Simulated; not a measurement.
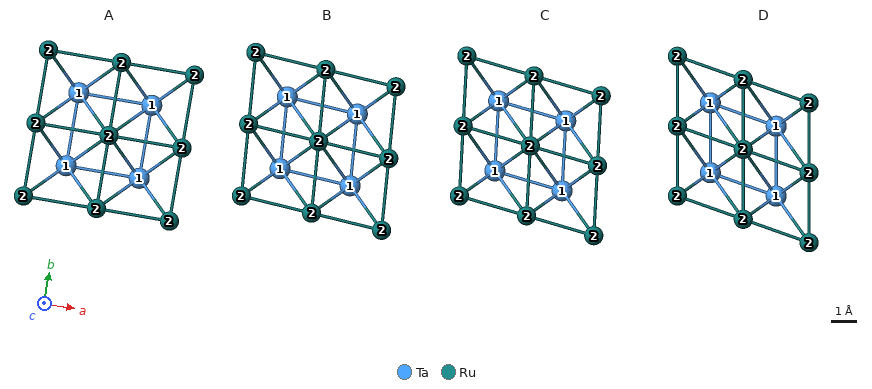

4 geometries from one relaxation of a crystal of TaRu (set up in Cmmm), in shuffled order. The picture is a ball-and-stick view of the cell of the calculation, repeated 2 × 2 × 1 with one cell outlined, seen along the c axis.

Method: DFT r2SCAN, scalar-relativistic, plane waves, PAW. (plane-wave cutoff 500 eV; k-point mesh 16 × 16 × 10; occupations gaussian; smearing width 0.1 eV; no spin polarisation; cell and atoms relaxed; force threshold 0.005 eV/Å; at most 80 steps)

Q: Put them in the order of the run, from the start to the converged end.

A: D, C, B, A. They are steps 0, 5, 7, 16, at +201 meV per atom, +174 meV per atom, +79.1 meV per atom relative to the last. After 13 accepted moves (16 points after the start) the energy has fallen by 201 meV per atom. All forces vanish by symmetry, so only the cell relaxes. Pressure: −5.20 GPa at the start and 0.00 GPa at the end. The line search rejected the trial step at point 1 of the run, counted from 0. At 2 points the geometry stayed and the basis and grid were re-selected for the new cell (energy shift of 6.0 meV per atom at most each time). The atoms keep their places relative to the cell (all moves are under 0.005 Å). The drawn cell changes as follows: a = b 2.867 → 3.041 Å (+6.1 %), c 4.162 → 3.402 Å (−18.3 %), γ 109.5° → 90.0°; the volume changes by −2.4 %. Among the contacts that change: Ta1–Ta1 3.308 → 4.300 Å, Ta1–Ru2 3.133 → 2.742 Å, Ru2–Ru2 2.867 → 3.041 Å, Ta1–Ta1 (another image) 2.867 → 3.041 Å. The space group (tolerance 0.01 Å) goes from Cmmm (No. 65) to P4/mmm (No. 123).

A run of the r2SCAN cell relaxation behind this (2 atoms in its input) took 9 min (wall time) on one thread of Intel Xeon Platinum 8259CL (Skylake/Cascade Lake), with a peak memory of 0.8 GiB. Launch command: `dft run input.yaml --threads 1 --pin off --max-ram 2560MiB --backend cpu --events-out ev --progress --plain --runs-dir out`. The host was shared, and the program was a development build.
